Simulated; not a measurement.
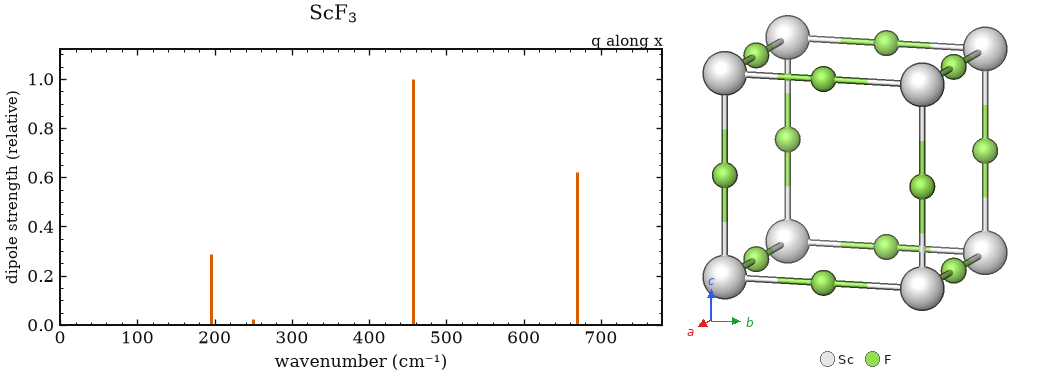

The picture above shows the polar optical modes, transverse and longitudinal, approaching the zone centre along x for ScF₃, space group Pm-3m (No. 221). The spectrum is scaled to its strongest line. The conventional cell is drawn beside the plot.

Structure:
```xyz
4
Lattice="3.9992 0.0000 0.0000 0.0000 3.9992 0.0000 0.0000 0.0000 3.9992" Properties=species:S:1:pos:R:3 pbc="T T T"
Sc    0.0000    0.0000    0.0000
F     1.9996    0.0000    0.0000
F     0.0000    1.9996    0.0000
F     0.0000    0.0000    1.9996
```

Method: optical phonons of an insulator on the approach to the zone centre along x, y and z with the field of polar modes, imaginary frequencies are negative; plane waves with PAW datasets. Level: LDA, no spin polarisation.

| setting | value |
| --- | --- |
| wave cutoff | 420 eV |
| k mesh | 6×6×6 |
| occupations | fixed |
| volume relative to the relaxed cell | 1.02 |

> Which of the stronger lines are transverse and which longitudinal?

The transverse (TO, twofold) lines lie at 194.9 and 457.2 and the longitudinal (LO) ones at 250.3 and 669.0 cm⁻¹, the same along x, y and z by the cubic symmetry.

The computed values:

```json
{"at": "x", "frequency (cm⁻¹)": "132.5", "degeneracy": "3", "dipole strength ((D/Å)²/amu)": "0"}
{"at": "x", "frequency (cm⁻¹)": "194.9", "degeneracy": "2", "dipole strength ((D/Å)²/amu)": "8.03"}
{"at": "x", "frequency (cm⁻¹)": "250.3", "degeneracy": "1", "dipole strength ((D/Å)²/amu)": "0.638"}
{"at": "x", "frequency (cm⁻¹)": "457.2", "degeneracy": "2", "dipole strength ((D/Å)²/amu)": "27.8"}
{"at": "x", "frequency (cm⁻¹)": "669.0", "degeneracy": "1", "dipole strength ((D/Å)²/amu)": "17.3"}
```

Timing: the LDA phonon run behind this needed 59 s on one thread of Arm Neoverse V1, with a peak memory of 0.64 GiB. The command was `dft run input.yaml --threads 1 --pin off --max-ram 3072MiB --backend cpu --events-out ev --progress --plain --runs-dir out`. The host was shared, and the program was a development build.
